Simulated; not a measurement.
# Single-point calculation of Sn32SO31 (part 3 of 3)

The same run, continued: Sn32SO31 (defect cell, 64 atoms in the cell); DFT PBE, scalar-relativistic, plane waves, PAW, spin-polarised; cutoff 420 eV, 1×1×1 k-mesh, Gaussian smearing of 0.05 eV, collinear spins. The structure derives from an entry of the Crystallography Open Database.

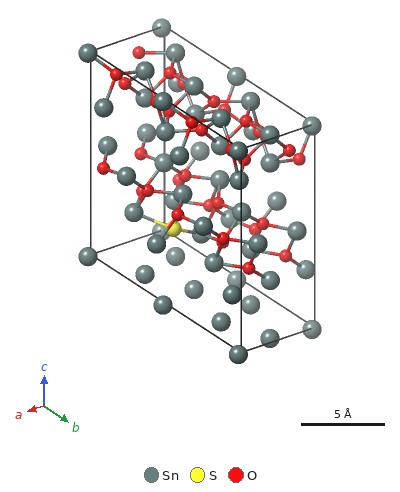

Figure 1. The structure as given in the input (ball-and-stick view of the cell of the calculation, seen slightly off an axis). An atom can appear more than once, as a periodic image.

### Log, continued
```
  k-point 0 ↓: bands = ["-13.7229", "-13.7084", "-13.6920", "-13.6857", "-13.6801", "-13.6784", "-13.6750", "-13.6716", "-13.6580", "-13.6566", ... 175 levels left out ..., "-9.4801", "-9.4653", "-9.4449", "-9.4378", "-9.4328", "-9.4249", "-4.7809", "-0.7320", "-0.4444", "-0.3671", "-0.2239", "-0.1196", "-0.0736", "-0.0608", "-0.0256", "-0.0086", "0.0722", "0.1217", "0.1483", "0.1909", "0.2627", "0.4224", "0.4856", "0.5287", "0.5424", "0.6038", "0.6583", "0.7392", "0.8967",
      "1.4654", "1.4992", "1.6113", "1.6764", "1.7076", "1.7402", "1.8453", "1.9217", "2.0377", "2.4373", "2.4815", "2.5403", "2.5712", "2.5929", "2.6175", "2.6486", "2.7967", "2.8646", "3.0393", "3.0708", "3.1152", "3.1531", "3.1608", "3.2221", "3.2437", "3.2785", "3.3343", "3.3840", "3.3970", "3.4130", "3.4772", "3.4985", "3.6358", "3.6399", "3.6831", "3.7446", "3.8719", "3.9173", "4.0416", "4.0533",
      "4.0907", "4.1129", "4.1259", "4.1622", "4.2164", "4.2634", "4.3026", "4.3230", "4.3539", "4.4258", "4.4571", "4.4749", "4.5226", "4.6184", "4.6742", "4.6939", "4.7224", "4.7730", "4.7829", "4.8085", "4.8525", "4.8640", "4.9330", "4.9424", "5.0447", "5.1415", "5.1605", "5.1834", "5.2138", "5.2364", "5.2697", "5.3256", "5.3627", "5.3791", "5.3943", "5.4162", "5.4476", "5.4981", "5.5702", "5.6478",
      "5.6813", "5.6956", "5.8218", "5.8578", "5.9351", "5.9748", "6.0763", "6.1217", "6.1339", "6.2271", "6.2459", "6.3250", "6.4387", "6.4944", "6.6016", "6.6801", "6.7006", "6.8147", "6.8728", "6.9486", "6.9888", "7.0654", "7.0758", "7.1207", "7.2547", "7.3558", "9.0272", "9.4907", "9.6943", "9.7577", "9.7748", "9.8320", "9.9135", "9.9264", "10.0284", "10.0975", "10.1433", "10.1691", "10.2527", "10.2837",
      "10.3164", "10.3324", "10.3694", "10.4519", "10.4739", "10.4932", "10.5494", "10.6143", "10.7784", "10.8110", "10.9174", "10.9382", "11.0097", "11.1301", "11.1614", "11.3194", "11.4590", "11.5569", "11.7137", "11.7672", "11.8033", "11.9622", "11.9794", "12.0502", "12.0656", "12.1404", "12.2132", "12.2834", "12.3362", "12.3967", "12.4697", "12.4889", "12.5622", "12.6525", "12.6790", "12.8257", "12.9106", "12.9909", "13.0238", "13.0672",
      "13.1060", "13.1995", "13.2124", "13.2831", "13.3438", "13.3857", "13.5406", "13.6423", "13.6618", "13.7717", "13.8297"]
--- Löwdin populations: 64 sites ---
  site symbol       q [e]    m [muB]
     0     Sn     13.1489    -0.0000
     1     Sn     13.1452    -0.0000
     2     Sn     13.1524    -0.0000
     3     Sn     13.1388    -0.0000
     4     Sn     13.1495     0.0000
     5     Sn     13.1611    -0.0000
     6     Sn     13.1421     0.0000
     7     Sn     13.1314    -0.0000
     8     Sn     13.1496     0.0000
     9     Sn     13.1412    -0.0000
    10     Sn     13.1542    -0.0000
    11     Sn     13.3035     0.0000
    12     Sn     13.1458     0.0000
    13     Sn     13.1450    -0.0000
    14     Sn     13.1610    -0.0000
    15     Sn     13.1536     0.0000
    16     Sn     13.2721     0.0000
    17     Sn     13.1733    -0.0000
    18     Sn     13.1444    -0.0000
    19     Sn     13.3137     0.0000
    20     Sn     13.1521     0.0000
    21     Sn     13.1552    -0.0000
    22     Sn     13.1755    -0.0000
    23     Sn     13.1623    -0.0000
    24     Sn     13.1592    -0.0000
    25     Sn     13.1573     0.0000
    26     Sn     13.1594     0.0000
    27     Sn     13.1527     0.0000
    28     Sn     13.1395     0.0000
    29     Sn     13.1461     0.0000
    30     Sn     13.1574    -0.0000
    31     Sn     13.1655     0.0000
    32      S      6.3497    -0.0000
    33      O      6.7769     0.0000
    34      O      6.7764     0.0000
    35      O      6.7742     0.0000
    36      O      6.7766     0.0000
    37      O      6.7726     0.0000
    38      O      6.7723     0.0000
    39      O      6.7750     0.0000
    40      O      6.7709    -0.0000
    41      O      6.7739     0.0000
    42      O      6.7718     0.0000
    43      O      6.7693    -0.0000
    44      O      6.7779     0.0000
    45      O      6.7793     0.0000
    46      O      6.7773     0.0000
    47      O      6.7747     0.0000
    48      O      6.7719    -0.0000
    49      O      6.7755     0.0000
    50      O      6.7766     0.0000
    51      O      6.7806    -0.0000
    52      O      6.7747     0.0000
    53      O      6.7770     0.0000
    54      O      6.7801    -0.0000
    55      O      6.7799     0.0000
    56      O      6.7743     0.0000
    57      O      6.7749    -0.0000
    58      O      6.7720     0.0000
    59      O      6.7729     0.0000
    60      O      6.7722     0.0000
    61      O      6.7722    -0.0000
    62      O      6.7777     0.0000
    63      O      6.7777    -0.0000
  spilling = 0.003613 (of n_electrons = 640.000000)
--- Bader charges: 64 sites ---
  site symbol  charge [e]  shift [e]    m [muB]
     0     Sn      1.2673     0.0044     0.0000
     1     Sn      1.2692     0.0044     0.0000
     2     Sn      1.2702     0.0039     0.0000
     3     Sn      1.3111     0.0037     0.0000
     4     Sn      1.2620     0.0042     0.0000
     5     Sn      1.2545     0.0042     0.0000
     6     Sn      1.2717     0.0042     0.0000
     7     Sn      1.2805     0.0042     0.0000
     8     Sn      1.2678     0.0047     0.0000
     9     Sn      1.2819     0.0047     0.0000
    10     Sn      1.2599     0.0049     0.0000
    11     Sn      1.1279     0.0031     0.0000
    12     Sn      1.2733     0.0048     0.0000
    13     Sn      1.2744     0.0048     0.0000
    14     Sn      1.2572     0.0047     0.0000
    15     Sn      1.2598     0.0049     0.0000
    16     Sn      1.1625     0.0032     0.0000
    17     Sn      1.2607     0.0046     0.0000
    18     Sn      1.2721     0.0050     0.0000
    19     Sn      1.1310     0.0025     0.0000
    20     Sn      1.2585     0.0049     0.0000
    21     Sn      1.2607     0.0047     0.0000
    22     Sn      1.2753     0.0039     0.0000
    23     Sn      1.2571     0.0046     0.0000
    24     Sn      1.2608     0.0044     0.0000
    25     Sn      1.2653     0.0043     0.0000
    26     Sn      1.2598     0.0042     0.0000
    27     Sn      1.2631     0.0044     0.0000
    28     Sn      1.2775     0.0044     0.0000
    29     Sn      1.2727     0.0042     0.0000
    30     Sn      1.2603     0.0043     0.0000
    31     Sn      1.2539     0.0043     0.0000
    32      S     -0.9816     0.0008     0.0000
    33      O     -1.2655     0.0051     0.0000
    34      O     -1.2654     0.0046     0.0000
    35      O     -1.2570     0.0047     0.0000
    36      O     -1.2645     0.0048     0.0000
    37      O     -1.2654     0.0045     0.0000
    38      O     -1.2593     0.0045     0.0000
    39      O     -1.2673     0.0047     0.0000
    40      O     -1.2630     0.0038     0.0000
    41      O     -1.2653     0.0037     0.0000
    42      O     -1.2650     0.0035     0.0000
    43      O     -1.2628     0.0036     0.0000
    44      O     -1.2642     0.0048     0.0000
    45      O     -1.2656     0.0047     0.0000
    46      O     -1.2670     0.0048     0.0000
    47      O     -1.2641     0.0048     0.0000
    48      O     -1.2601     0.0046     0.0000
    49      O     -1.2657     0.0045     0.0000
    50      O     -1.2652     0.0050     0.0000
    51      O     -1.2621     0.0045     0.0000
    52      O     -1.2639     0.0048     0.0000
    53      O     -1.2668     0.0050     0.0000
    54      O     -1.2688     0.0048     0.0000
    55      O     -1.2698     0.0047     0.0000
    56      O     -1.2638     0.0046     0.0000
    57      O     -1.2658     0.0048     0.0000
    58      O     -1.2633     0.0036     0.0000
    59      O     -1.2645     0.0036     0.0000
    60      O     -1.2630     0.0038     0.0000
    61      O     -1.2637     0.0038     0.0000
    62      O     -1.2644     0.0047     0.0000
    63      O     -1.2659     0.0048     0.0000
  estimated error of the sums over rays = 3.9e-4 e
```

### Key numbers

| quantity | value |
| --- | --- |
| outcome | converged |
| electrons treated | 640 |
| free energy | −211267.1042 eV |
| Fermi energy | 8.192 eV |
| gap on the k-point mesh | 1.67 eV |
| net moment of the cell | 0.00 μB |
| integrated absolute moment | 0.00 μB |
| largest force (length of the vector) | 0.046 eV/Å |
| hardware | 8 threads of Arm Neoverse N1, 98 GiB of memory available, shared host |
| wall time | 3 min (CPU time 22 min) |
| peak memory | 2.8 GiB |

### Remarks

The program warns: starting moments were lost or changed.
